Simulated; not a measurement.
# Single-point calculation, with input and output: TiAl3

The run: single-point calculation of TiAl3 (I4/mmm, 4 atoms in the cell). Method and program: DFT PBE, scalar-relativistic, plane waves, PAW, PAW set soft_1, no spin polarisation.

The structure derives from a Materials Project entry. Figures and captions count atoms from 1; the log counts them from 0 in places.

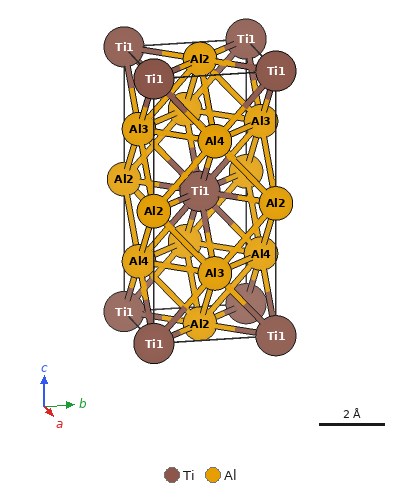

*The input geometry (ball-and-stick view of the cell 2 times as large as that of the calculation, set on its symmetry axes, seen slightly off an axis; atoms are numbered from 1 in the order of the input). An atom can appear more than once, as a periodic image.*

Near neighbours in the periodic cell (some may lie outside the picture): Ti has 12 Al at 2.74 to 2.87 Å; Al has 8 Al at 2.74 to 2.87 Å and 4 Ti at 2.74 to 2.87 Å.

**Key numbers**

- outcome: converged
- space group (tolerance 0.01 Å): I4/mmm (139)
- electrons treated: 21
- free energy: −4113.7615 eV
- Fermi energy: 9.472 eV
- gap on the k-point mesh: none (metallic)
- pressure: −0.05 GPa
- largest force (length of the vector): under 0.001 eV/Å
- hardware: 2 threads of Arm Neoverse N1, 98 GiB of memory available, shared host
- wall time: 30 s (CPU time 59 s)
- peak memory: 0.64 GiB

**Input**
```yaml
crystal:
  lattice:
    - [-1.9397934874, 1.9397934874, 4.2349571417]
    - [1.9397934874, -1.9397934874, 4.2349571417]
    - [1.9397934874, 1.9397934874, -4.2349571417]
  atoms:
    - { symbol: Ti, position: [0.0, 0.0, 0.0] }
    - { symbol: Al, position: [0.5, 0.5, 0.0] }
    - { symbol: Al, position: [0.75, 0.25, 0.5] }
    - { symbol: Al, position: [0.25, 0.75, 0.5] }
basis:
  ecutwfc: 520.0
kpoints:
  mp_grid: { grid: [16, 16, 16] }
hamiltonian:
  xc: pbe
  pseudopotentials: { kind: paw, paw: { folder: soft_1 } }
scf:
  occupations: { method: gaussian, width: 0.15 }
output:
  forces: true
  stress: true
  eigenvalues: true
  write_density: true
  write_potential: true
  elf: true
  volumetric_format: npy
```

Launched with:
```bash
dft run input.yaml --threads 2 --pin off --max-ram 4096MiB --backend cpu --events-out ev --progress --plain --runs-dir out
```

**What the program printed**
```
Engine: dft, aarch64-unknown-linux-gnu
Pseudopotentials: kind: paw
Pseudopotential: Ti, paw, valence charge 12, recommended cutoff 420 eV (normal), [file]
Pseudopotential: Al, paw, valence charge 3, recommended cutoff 420 eV (normal), [file]
Functional definition: PBE
  parameter kappa = 0.804
  parameter beta = 0.06672455060314922
  exchange = pbe_x(kappa = kappa, mu = beta*pi^2/3)
  correlation = pbe_c(beta = beta)
Crystal: 4 atoms, lattice volume = 63.741 Å³
Basis set: ecut = 520 eV, 1711 PW (Γ), exchange–correlation on 80×80×80 points (8 copies of the dense FFT grid, shifted against one another)
Bands: 15, of which v1, the nominal top of the filled ones, is band 11 counted from 1 (10 counted from 0)
Symmetry: 16 space group operations
Space group: I4/mmm (ITA 139), of the structure as read, at distance tolerance 4.0e-5 Å
k-points: 349 of 4096
Non-local potential: Ti, projectors of the file, l = 0: 3, l = 1: 2, l = 2: 3, l = 3: 1
Non-local potential: Al, projectors of the file, l = 0: 2, l = 1: 2, l = 2: 1
PAW form: soft (Blöchl's): semilocal exchange-correlation on the pseudo side does not see the compensation charge
PAW one-centre angular grid: Ti, 590 points (default); XC on 64 Gauss nodes
PAW one-centre angular grid: Al, 110 points (default); XC on 64 Gauss nodes
Initial density: superposition of atomic densities (chi_scale 0.1, normalization cell, long waves kept (reshape's long-wave potential 0.00 eV rms))
Initial wavefunctions: pseudopotential atomic-orbital guess
Functional: x = pbe(κ = 0.804, μ = 0.2195149727645171), c = pbe(β = 0.06672455060314922)
SCF iter   1: F=—  HF=-4114.028871 eV  |F-HF|=—  |Δ(HF+E_count)|=         —  Δρ=2.89e-2  dr2=6.09e-1  ethr=3.10e-3  ⟨swp⟩=5.1  Hψ=26642  notcnv=0
preconditioner: auto → Kerker (q_TF=auto, 2.267 Å⁻¹)  [metal: Δε(μ)=0.003 eV  Ē_g=5.474 eV  σ=0.150 eV  W_gap=0.01  n_scr=10 (ndim 8)  ℏωp=16.8 eV  f_vac=0.000  D(μ)=1.86/eV (n_scr^D=14)]
SCF iter   2: F=—  HF=-4113.890985 eV  |F-HF|=—  |Δ(HF+E_count)|=   1.38e-1  Δρ=1.84e-2  dr2=2.72e-1  ethr=2.90e-3  ⟨swp⟩=2.0  Hψ=9437  notcnv=0  defer=2
SCF iter   3: F=—  HF=-4113.762663 eV  |F-HF|=—  |Δ(HF+E_count)|=   1.28e-1  Δρ=1.94e-3  dr2=2.58e-3  ethr=1.29e-3  ⟨swp⟩=2.9  Hψ=8883  notcnv=0  defer=3
SCF iter   4: F=—  HF=-4113.761493 eV  |F-HF|=—  |Δ(HF+E_count)|=   1.17e-3  Δρ=4.29e-4  dr2=8.51e-5  ethr=1.23e-5  ⟨swp⟩=2.7  Hψ=8651  notcnv=0  defer=3
SCF iter   5: F=—  HF=-4113.761468 eV  |F-HF|=—  |Δ(HF+E_count)|=   2.49e-5  Δρ=7.67e-5  dr2=5.83e-6  ethr=4.05e-7  ⟨swp⟩=2.0  Hψ=7424  notcnv=0  defer=6
SCF iter   6: F=—  HF=-4113.761467 eV  |F-HF|=—  |Δ(HF+E_count)|=   9.41e-7  Δρ=1.81e-5  dr2=2.19e-7  ethr=2.78e-8  ⟨swp⟩=2.1  Hψ=6290  notcnv=0  defer=7
SCF iter   7: F=-4113.761467 eV  HF=-4113.761467 eV  |F-HF|=6.13e-9  |Δ(HF+E_count)|=   2.76e-8  Δρ=3.75e-6  dr2=9.47e-9  ethr=4.76e-10  ⟨swp⟩=7.3  Hψ=30410  notcnv=0
SCF 1 converged in 7 iterations: F = -4113.761467 eV  dr2 = 9.47e-9
  greatest PAW one-centre occupation: 0.999 electrons in one spin orbital (limit 2), on the Ti atom at site 0 (counted from 0), in its partial waves of l = 0
SCF converged after 7 iterations
Free energy (F): -4113.761467 eV
Harris-Foulkes:  -4113.761467 eV  (|F-HF|=6.13e-9)
Internal energy: -4113.739909 eV  (E = F + TS)
E sigma→0 (E₀):  -4113.750688 eV
Entropy (-TS):   -0.021558 eV (-5.389 meV/atom)
Fermi energy:    9.472141 eV
--- Per-component energies (eV) ---
  E_band       = -155.120260
  E_kinetic    = 350.044485
  E_local      = -1252.292887  (includes V_loc(G=0)·N_el)
  E_nonlocal   = 91.916037
  E_hartree    = 537.028886
  E_xc         = -230.230207
  E_vxc        = -234.307498  (∫ρ·V_xc dr)
  E_paw        = -2450.945498  (= ΣΔE_a)
  E_vpaw       = -184.534703  (= ΣTr[D̂ρ^β])
  E_aug_tail   = -0.000022  (compensation charges beyond the density's cutoff)
  E_ewald      = -1159.260703
  E_smearing   = -0.021558  (= −TS)
  E_closure    = -0.000000  (closes the sum)
  Σ components = -4113.761467   (vs F -4113.761467, Δ=0.00e0)
--- Forces (eV/Å), atoms counted from 1 ---
  atom   1  Ti     0.00000000     0.00000000    -0.00000000
  atom   2  Al     0.00000000     0.00000000    -0.00000000
  atom   3  Al     0.00000000    -0.00000000     0.00000000
  atom   4  Al    -0.00000000     0.00000000    -0.00000000
  max |Σ_I F_I| component: 8.67e-18 eV/Å
--- Stress (GPa, compression-positive) ---
       -1.552319       0.000000       0.000000
        0.000000      -1.552319      -0.000000
        0.000000      -0.000000       2.962820
  P = ⅓ Tr σ = -0.0473 GPa (-0.473 kbar)
--- Band table (eV; the first three rows and the last of 349) ---
  k-point 0: bands = ["-47.0173", "-23.3402", "-23.3402", "-23.2529", "-0.5595", "6.8144", "7.0451", "8.0471", "8.1649", "8.1649", "10.2475", "11.0459", "11.0459", "11.6669", "11.6819"]
  k-point 1: bands = ["-47.0173", "-23.3411", "-23.3410", "-23.2527", "-0.4803", "6.8795", "6.9676", "7.9111", "7.9534", "8.2036", "9.8510", "11.1417", "11.1893", "11.5148", "11.9381"]
  k-point 2: bands = ["-47.0170", "-23.3436", "-23.3431", "-23.2524", "-0.2442", "6.7756", "7.0620", "7.3484", "7.7245", "8.2810", "9.0871", "11.3225", "11.3481", "11.3574", "12.3536"]
  k-point 348: bands = ["-47.0173", "-23.3405", "-23.3405", "-23.2558", "1.1283", "1.9608", "7.3798", "8.3969", "8.3969", "9.2379", "10.1442", "10.1442", "10.3831", "12.5211", "14.0353"]
```

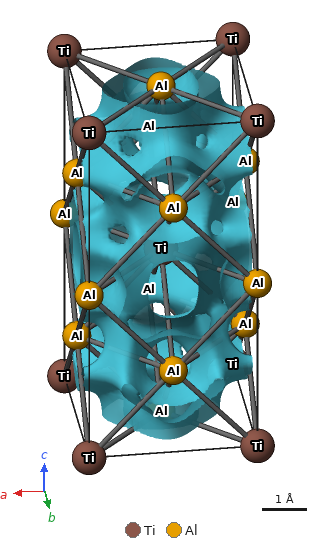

*Isosurface of the electron localisation function at 0.6 (cyan), seen at an oblique angle. Core shells and regions of very low density are left out. Sticks mark near contacts. The outline is the cell set on symmetry axes.*

Values along some short contacts: Ti–Al (2.74 Å): the ELF is about 0.40 at the midpoint, which marks metallic bonding. Al–Al (2.74 Å): the ELF peaks at about 0.70 between the atoms. The fields are those of the smooth PAW valence density.

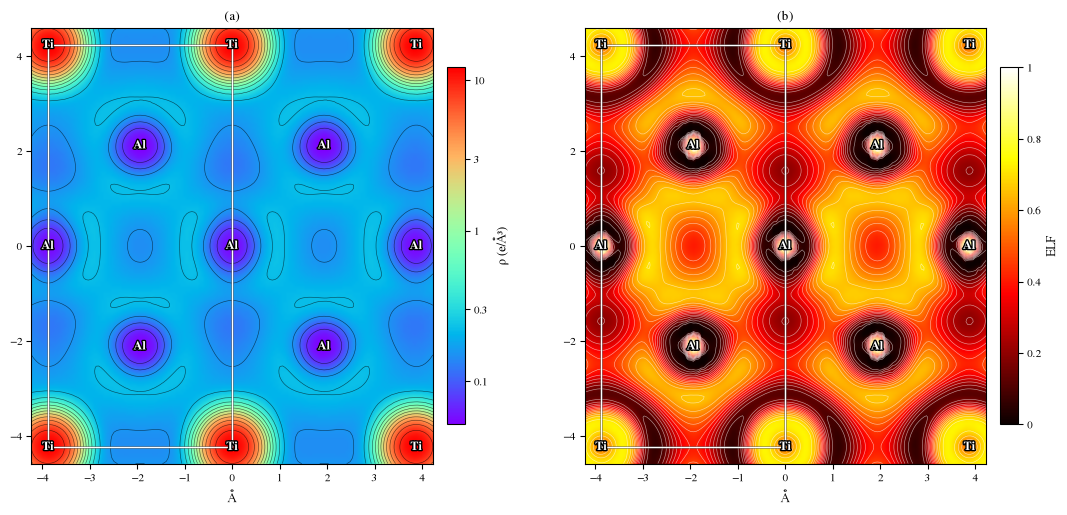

*(a) valence charge density (pseudo); (b) electron localisation function on the (010) plane of the conventional cell.*

Atoms in the plane: Ti and Al. Al–Al (2.87 Å): the density is about 0.2 e/Å³ at the midpoint; the ELF peaks at about 0.65 between the atoms. Away from the nuclei the density in this plane falls to 0.12 e/Å³ at its lowest. The strong features right at Ti lie inside the PAW spheres (semicore, d or f shells) and say nothing about bonding.

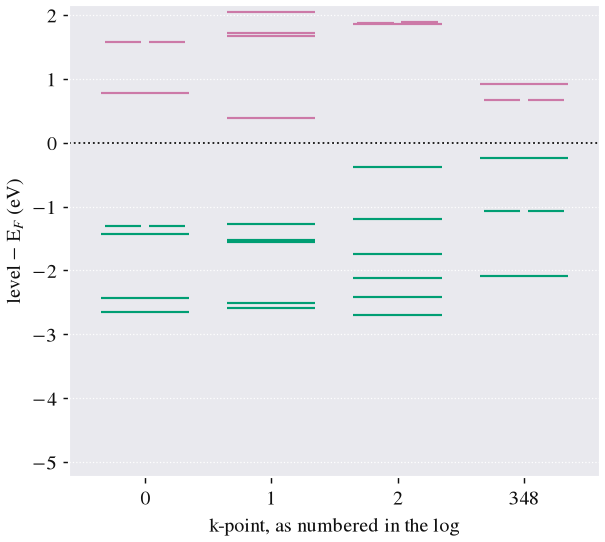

*Kohn–Sham levels near the Fermi level (dotted) at the few k-points that the log prints; levels within 0.02 eV of each other stand side by side.*

The system is metallic on the full mesh.
